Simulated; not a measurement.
**TiPd: 8 runs along one coordinate**

System: TiPd (2 atoms in the cell).
Method: DFT PBEsol, scalar-relativistic, plane waves, PAW, no spin polarisation.

The 8 runs differ only in the geometry, by a shift of atoms along one path in a fixed cell. The shift s is measured from run 5: Ti1 moves along the Cartesian direction (−0.58, −0.58, −0.58). The structure derives from an entry of the Crystallography Open Database.

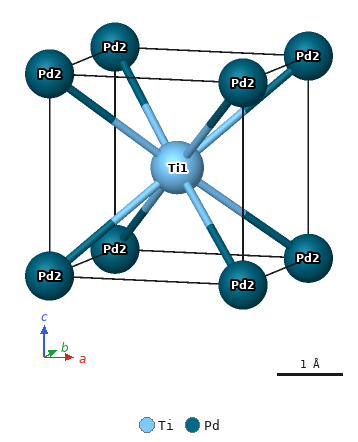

Figure 1. The structure of run 5 (ball-and-stick view of the cell of the calculation, seen slightly off an axis; atoms are numbered from 1 in the order of the input). An atom can appear more than once, as a periodic image.

**Input of run 5**
```yaml
crystal:
  lattice:
    - [3.18, 0.0, 0.0]
    - [0.0, 3.18, 0.0]
    - [0.0, 0.0, 3.18]
  atoms:
    - { symbol: Ti, position: [0.4931916242, 0.4931916242, 0.4931916242] }
    - { symbol: Pd, position: [0.0, 0.0, 0.0] }
basis:
  ecutwfc: 420
kpoints:
  mp_grid: { grid: [16, 16, 16] }
hamiltonian:
  xc: pbesol
scf:
  occupations: { method: gaussian, width: 0.15 }
output:
  forces: true
  stress: true
  eigenvalues: true
```

Command:
```bash
dft run input.yaml --threads 1 --pin off --max-ram 2560MiB --backend cpu --events-out ev --progress --plain --runs-dir out
```

Lattice vectors (Å) and fractional positions of run 5:
```
   3.180000    0.000000    0.000000
   0.000000    3.180000    0.000000
   0.000000    0.000000    3.180000
Ti  0.493192  0.493192  0.493192
Pd  0.000000  0.000000  0.000000
```

Run 3 differs from it as follows:
```diff
-    - { symbol: Ti, position: [0.4931916242, 0.4931916242, 0.4931916242] }
+    - { symbol: Ti, position: [0.4977305414, 0.4977305414, 0.4977305414] }
```

**Results, with one run withheld**

| run | shift s of Ti1 (Å) | free energy per atom, from the lowest run given (meV) | pressure (GPa) | force along the path (eV/Å) |
| --- | --- | --- | --- | --- |
| 1 | −0.1375 | 6.55 | −6.49 | 0.282 |
| 2 | −0.0875 | 1.30 | −6.81 | 0.139 |
| 3 | −0.0250 | ? | ? | ? |
| 4 | −0.0125 | 0.00 | −6.89 | −0.069 |
| 5 | 0.0000 | 0.54 | −6.86 | −0.104 |
| 6 | 0.0250 | 2.28 | −6.75 | −0.174 |
| 7 | 0.0375 | 3.48 | −6.68 | −0.210 |
| 8 | 0.0500 | 4.91 | −6.59 | −0.246 |

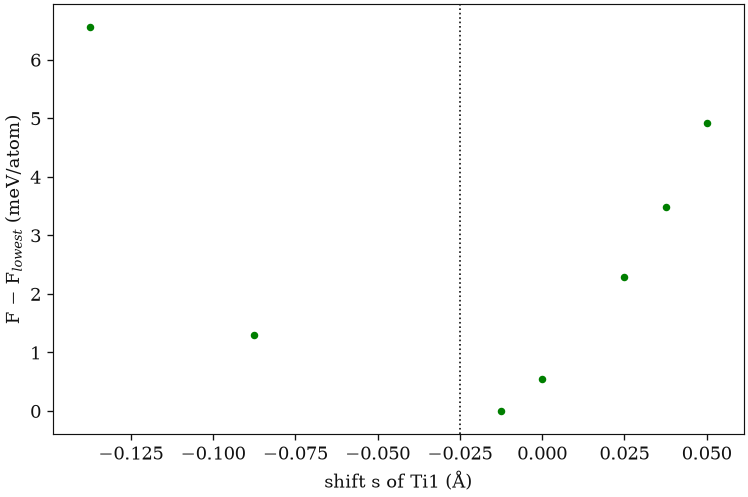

Figure 2. Free energy per atom of the runs given; the dotted line marks run 3.

Estimate the energy of run 3 from the others.

A cubic polynomial in the coordinate, fitted to the 7 runs given, misses them by at most 0.01 meV per atom. With x = s + 0.0179, it reads F = −0.17494 + 27.411 x + 698.37 x² − 7.4589 x³ (meV per atom). At run 3 it gives −0.33 meV per atom, and the run itself gives −0.32. The slope of the fit gives a force −dF/ds of −0.035 eV/Å along the path (summed over the atoms that move), and the printed forces give −0.035 eV/Å. The fit has its minimum at s = −0.0375 Å.

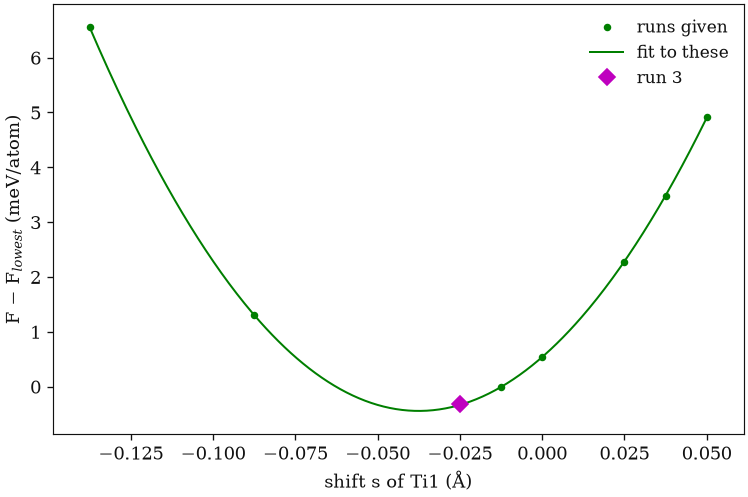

Figure 3. The fit and the withheld run.

**Output, shortened to warnings, some set-up lines, iterations and results (run 3)**
```
Basis set: ecut = 420 eV, 619 PW (Γ), exchange–correlation on 48×48×48 points (8 copies of the dense FFT grid, shifted against one another)
Symmetry: 6 space group operations
k-points: 417 of 4096 (time reversal used)
Initial density: superposition of atomic densities (neutral atoms: chi_scale 0, normalization atom), corrected by the library's trained network
[...]
SCF iter   1: F=—  HF=-9381.498578 eV  |F-HF|=—  |Δ(HF+E_count)|=         —  Δρ=9.40e-3  dr2=2.74e-2  ethr=1.77e-3  ⟨swp⟩=4.8  Hψ=31638  notcnv=0
SCF iter   2: F=—  HF=-9381.493273 eV  |F-HF|=—  |Δ(HF+E_count)|=   5.31e-3  Δρ=3.76e-3  dr2=4.62e-3  ethr=9.12e-5  ⟨swp⟩=1.8  Hψ=12664  notcnv=0
SCF iter   3: F=—  HF=-9381.492030 eV  |F-HF|=—  |Δ(HF+E_count)|=   1.24e-3  Δρ=3.63e-4  dr2=4.48e-5  ethr=1.54e-5  ⟨swp⟩=2.0  Hψ=10755  notcnv=0
SCF iter   4: F=—  HF=-9381.492022 eV  |F-HF|=—  |Δ(HF+E_count)|=   7.66e-6  Δρ=6.51e-5  dr2=8.69e-7  ethr=1.49e-7  ⟨swp⟩=2.3  Hψ=12561  notcnv=0
SCF iter   5: F=-9381.492022 eV  HF=-9381.492022 eV  |F-HF|=9.32e-9  |Δ(HF+E_count)|=   8.70e-8  Δρ=1.03e-5  dr2=2.97e-8  ethr=2.90e-9  ⟨swp⟩=2.0  Hψ=13053  notcnv=0
SCF iter   6: F=-9381.492022 eV  HF=-9381.492022 eV  |F-HF|=1.67e-10  |Δ(HF+E_count)|=   5.88e-9  Δρ=9.39e-7  dr2=1.96e-10  ethr=9.89e-11  ⟨swp⟩=2.0  Hψ=25117  notcnv=0
SCF 1 converged in 6 iterations: F = -9381.492022 eV  dr2 = 1.96e-10
SCF converged after 6 iterations
Free energy (F): -9381.492022 eV
Harris-Foulkes:  -9381.492022 eV  (|F-HF|=1.67e-10)
Internal energy: -9381.455611 eV  (E = F + TS)
E sigma→0 (E₀):  -9381.473816 eV
Entropy (-TS):   -0.036412 eV (-18.206 meV/atom)
Fermi energy:    16.795864 eV
--- Per-component energies (eV) ---
  E_band       = -332.610899
  E_kinetic    = 784.312139
  E_local      = -2750.095236  (includes V_loc(G=0)·N_el)
  E_nonlocal   = 226.021883
  E_hartree    = 1119.452097
  E_xc         = -264.819782
  E_vxc        = -333.236082  (∫ρ·V_xc dr)
  E_paw        = -4706.045130  (= ΣΔE_a)
  E_vpaw       = -498.518848  (= ΣTr[D̂ρ^β])
  E_aug_tail   = 0.000341  (compensation charges beyond the density's cutoff)
  E_ewald      = -3790.723832
  E_core_change = 0.441908  (= ΣΔE_core)
  E_smearing   = -0.036412  (= −TS)
  E_closure    = -0.000000  (closes the sum)
  Σ components = -9381.492022   (vs F -9381.492022, Δ=0.00e0)
--- Forces (eV/Å), atoms counted from 1 ---
  atom   1  Ti     0.01999241     0.01999241     0.01999241
  atom   2  Pd    -0.02000541    -0.02000541    -0.02000541
  max |Σ_I F_I| component: 1.30e-5 eV/Å
--- Stress (GPa, compression-positive) ---
       -6.914729       0.001414       0.001414
        0.001414      -6.914729       0.001414
        0.001414       0.001414      -6.914729
  P = ⅓ Tr σ = -6.9147 GPa (-69.147 kbar)
```

Cost: 8 timed runs behind this (PBEsol single point; inputs of 2 atoms) took 23 to 24 s of wall time each (median 24 s), on one thread of Arm Neoverse V1. The hosts were shared, so the times are rough. The program was a development build.
